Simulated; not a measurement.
Given this structure:

```yaml
crystal:
  lattice:
    - [4.54848, 0.00000, 0.00000]
    - [0.00000, 4.54848, 0.00000]
    - [0.00000, 0.00000, 4.54848]
  atoms:
    - { symbol: Ga, position: [0.00000, 0.00000, 0.00000] }
    - { symbol: N, position: [0.25000, 0.25000, 0.25000] }
    - { symbol: Ga, position: [0.00000, 0.50000, 0.50000] }
    - { symbol: N, position: [0.25000, 0.75000, 0.75000] }
    - { symbol: Ga, position: [0.50000, 0.00000, 0.50000] }
    - { symbol: N, position: [0.75000, 0.25000, 0.75000] }
    - { symbol: Ga, position: [0.50000, 0.50000, 0.00000] }
    - { symbol: N, position: [0.75000, 0.75000, 0.25000] }
```

What does this file describe?

Answer. Formula: GaN. Its lattice is face-centred cubic, its space group F-43m (No. 216). Among the common structure types it is zinc blende (sphalerite type). With Z = 4, the cell contains 4 Ga, 4 N. The coordination shell of Ga holds four N in a tetrahedral arrangement at 1.97 Å. The neighbours of N are four Ga in a tetrahedral arrangement at 1.97 Å. The bonds build a three-dimensional framework.

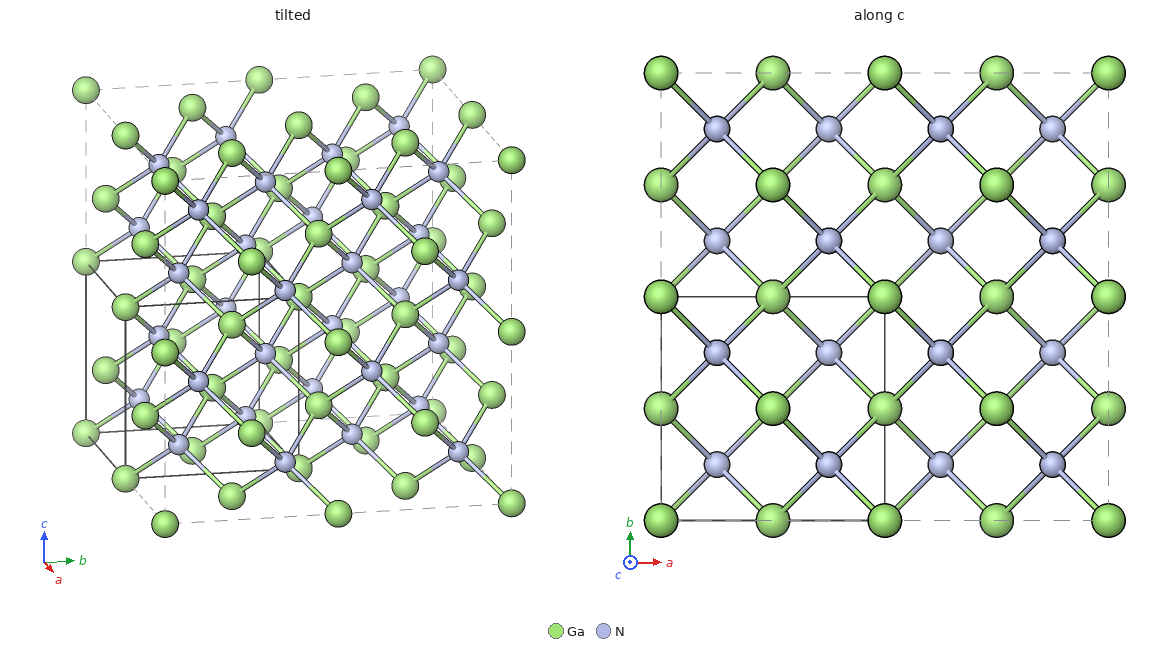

A ball-and-stick rendering, viewed slightly off an axis and along the c axis. The picture spans 2×2×2 cells, one conventional unit cell being drawn with solid lines.

The structure comes from a structure listed in the Materials Project. Earlier steps of the study may have refined or changed the cell and positions. It went into a calculation with the program.

The PBE single point behind this (2 atoms in its input) took 1.1 s on one thread of Intel Xeon 6975P-C (Granite Rapids), with a peak memory of 0.37 GiB. Launch command: `dft run input.yaml --threads 1 --pin off --max-ram 2560MiB --backend cpu --events-out ev --progress --plain --runs-dir out`. The host was shared, so the time is rough. The program was a development build.
